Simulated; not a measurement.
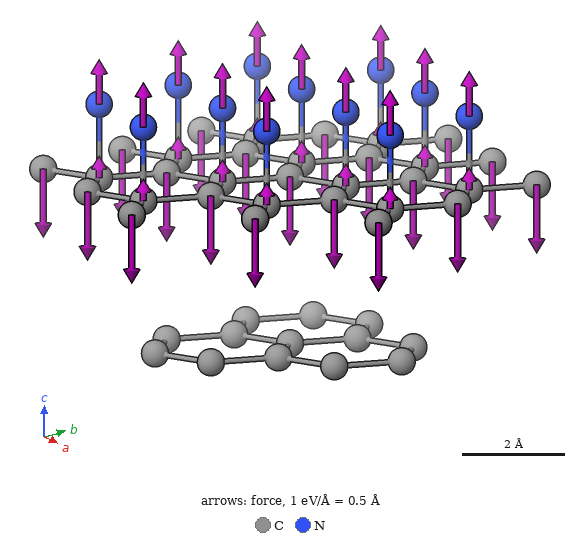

Starting geometry of a slab of composition C₆N (cut from the R-3m phase) with the computed forces as purple arrows. A ball-and-stick model of the atoms within 5.0 Å of the atom that moves most (axes of the 3 × 3 repeat of the cell, outlined in the plane, without the vacuum), seen slightly off an axis.

Case: N put at a top C site. The slab is the (0 0 1) face of C with N on it. 2 atoms are held fixed.

Level of theory: DFT PBE+D3(BJ), scalar-relativistic, plane waves, PAW. Settings: plane-wave cutoff 420 eV; k-point mesh 12 × 12 × 1; occupations gaussian; smearing width 0.05 eV; collinear spin; dipole correction; atoms relaxed in a fixed cell; force threshold 0.03 eV/Å; at most 70 steps.

**What follows when this structure is relaxed?**

It isn't relaxed: the largest force vector, on a C atom, is 2.80 eV/Å. The atoms end up moving mostly along the starting forces (cosine between the two patterns 0.85). The largest move is that of a C atom, 0.29 Å along the normal (−c). By element the largest moves are C 0.29 Å, N 0.01 Å. The lattice vectors keep their values. Some distances before and after: C–C 1.423 → 1.460 Å, C–N 1.480 → 1.453 Å. Among the angles between lasting bonds that change: C–C–N 90.1° → 102.9°, C–C–C 120.0° → 115.2°. The energy falls by 0.498 eV per cell of the calculation in 5 accepted moves (6 points after the start). Largest force component: 2.8 eV/Å at the start, 0.0045 eV/Å at the end. The line search rejected the trial step at point 4 of the run, counted from 0. The program noted that the starting moments weren't kept.

Limits of the set-up: the periodic images lie only 2.5 Å apart, so the values are limited by the cell's size.

The PBE+D3(BJ) relaxation behind this (7 atoms in its input) needed 3.7 min of wall time on one thread of Arm Neoverse V2, with a peak memory of 0.4 GiB. The command was `dft run input.yaml --threads 1 --pin off --max-ram 2560MiB --backend cpu --events-out ev --progress --plain --runs-dir out`. The host was shared, and the program was a development build.
